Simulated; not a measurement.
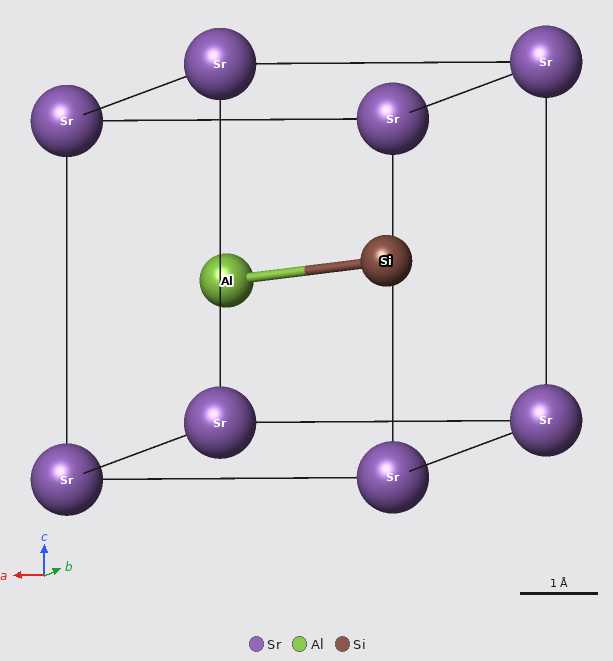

Lattice vibrations of solid SrAlSi, space group P-6m2 (No. 187), at the zone centre. A ball-and-stick model of the cell of the calculation, seen from a free direction. Only the shorter bonds are drawn.

The calculation used DFT r2SCAN, scalar-relativistic, plane waves, PAW.

The input:
```yaml
crystal:
  lattice:
    - [4.2554468672, 0.0, 0.0]
    - [-2.1277234336, 3.6853250914, 0.0]
    - [0.0, 0.0, 4.7726765092]
  atoms:
    - { symbol: Sr, position: [0.0, 0.0, 0.0] }
    - { symbol: Al, position: [0.6666666667, 0.3333333333, 0.5] }
    - { symbol: Si, position: [0.3333333333, 0.6666666667, 0.5] }
basis:
  ecutwfc: 500
kpoints:
  mp_grid: { grid: [12, 12, 10] }
hamiltonian:
  xc: r2scan
scf:
  occupations: { method: fermi_dirac, width: 0.15 }
output:
  eigenvalues: true
phonons:
  method: dfpt
  eigenvectors: true
```

The frequencies depend somewhat on the k-mesh and the smearing.

Q: Which optical modes does it have, at what frequencies, and is it stable there?

A: The calculation's cell holds 3 atoms, so there are 6 optical modes, in 4 levels. The optical modes span 2A₂″ + 2E′. No level is unstable.

```csv
level,symmetry,frequency (cm⁻¹),activity
1,A₂″,120,infrared-active
2,E′,155,infrared- and Raman-active
3,A₂″,180,infrared-active
4,E′,434,infrared- and Raman-active
```

The crystal is a metal, so free carriers screen the infrared response.

The modes drawn as arrows (one member of each degenerate set):

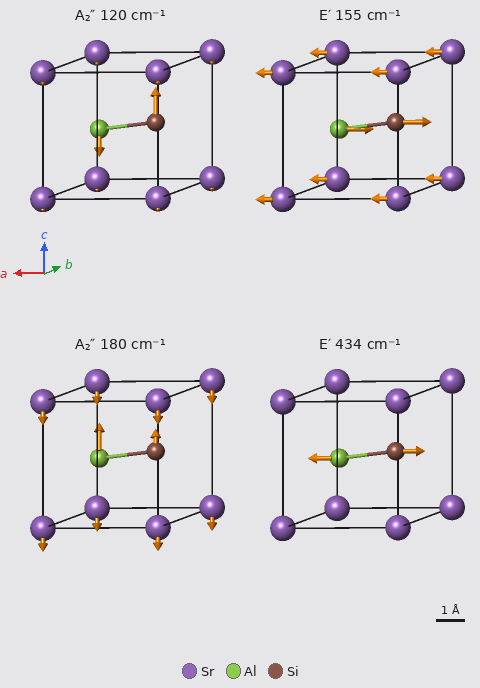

Time and hardware: the r2SCAN phonon run behind this took 7.2 min of wall time on one thread (processor not recorded). The program was a development build.
